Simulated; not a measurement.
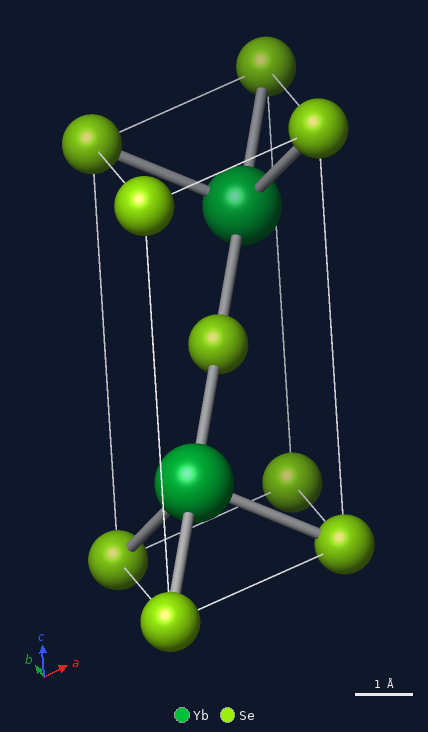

Structure drawing (ball-and-stick), viewed slightly off an axis. The lines enclose the cell (the run's own, in a reduced setting); boundary atoms appear with their images.

Theory: DFT, PAW plane waves, PBE+U. Numerical settings: a basis cut at 420 eV, k-points about 0.30 Å⁻¹ apart, Gaussian smearing of 0.18 eV, U_eff = 3.17 eV on Yb f, collinear spins.

**How are the electrons shared out in a Bader analysis?**

Yb +1.42 e; Se -1.42 e.

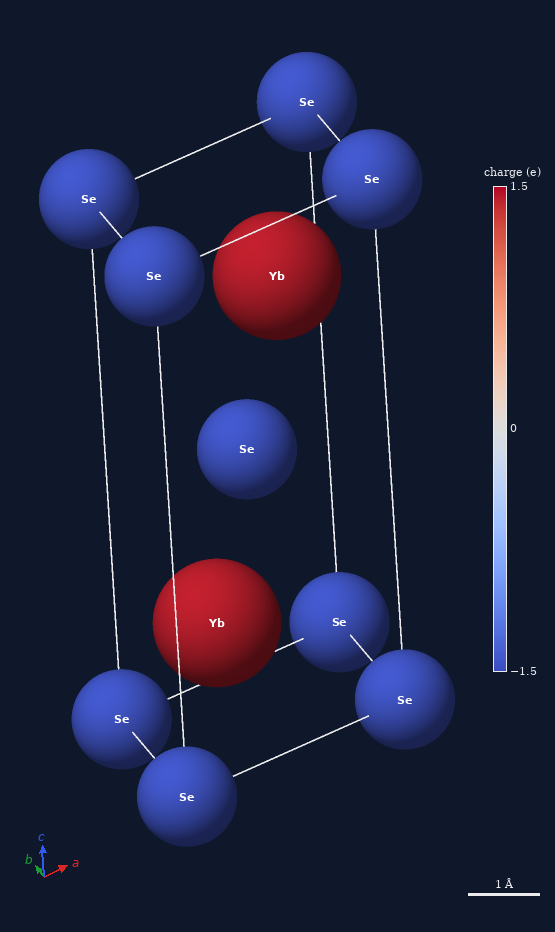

The atoms coloured by those charges.

The structure was taken from a structure as deposited in the Crystallography Open Database, scaled to 105.0 % of the listed volume. The atoms were relaxed in a fixed cell with DFT, PAW plane waves, PBE+U.

Run time: the run behind this (4 atoms in its input) took 2.3 min of wall time on 2 threads of Intel Xeon Platinum 8259CL (Skylake/Cascade Lake), with a peak memory of 0.87 GiB. The host was shared, so the time is rough. The program was a development build.
